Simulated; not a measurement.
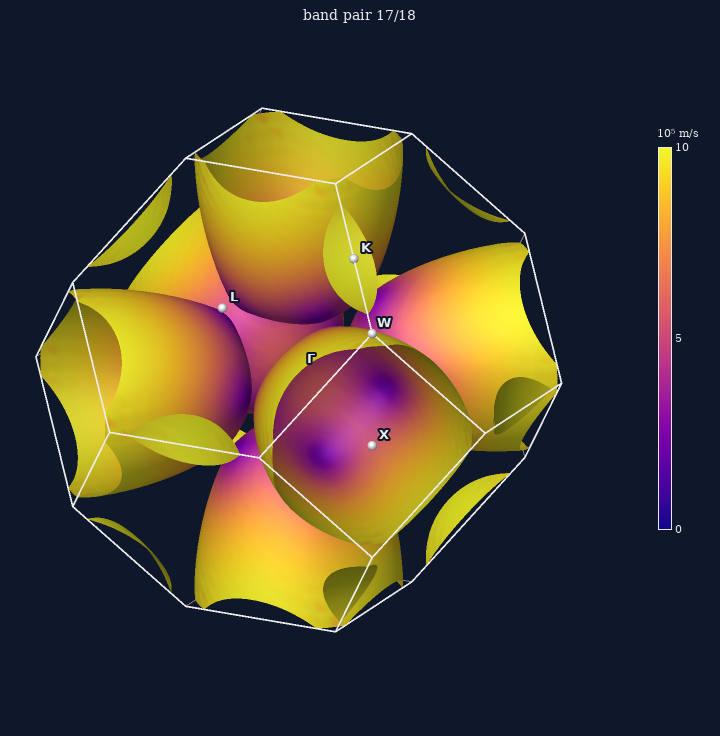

Fermi surface of LaO in space group Fm-3m, coloured by the Fermi speed.

Computed with DFT LDA, spin-orbit coupling, plane waves, PAW; levels and slopes on a dense k mesh at the converged density. Non-magnetic. With an inversion centre and no moment every band is doubly degenerate; a pair is shown and named once. The levels come from a k mesh of 28×28×28 points. Unrelaxed database geometry (residual pressure −7 GPa). The cell comes from a database of computed structures, not from a measurement.

Give the range and mean of the Fermi speed for each band.

Band pair 17/18: 3.5 to 9.8 × 10⁵ m/s over most of the sheet, 6.7 × 10⁵ m/s on average over states.

The run behind this (2 atoms in its input) took 2.3 min on one thread of Arm Neoverse V1, with a peak memory of 0.77 GiB. The host was shared with other jobs. The program was a development build.
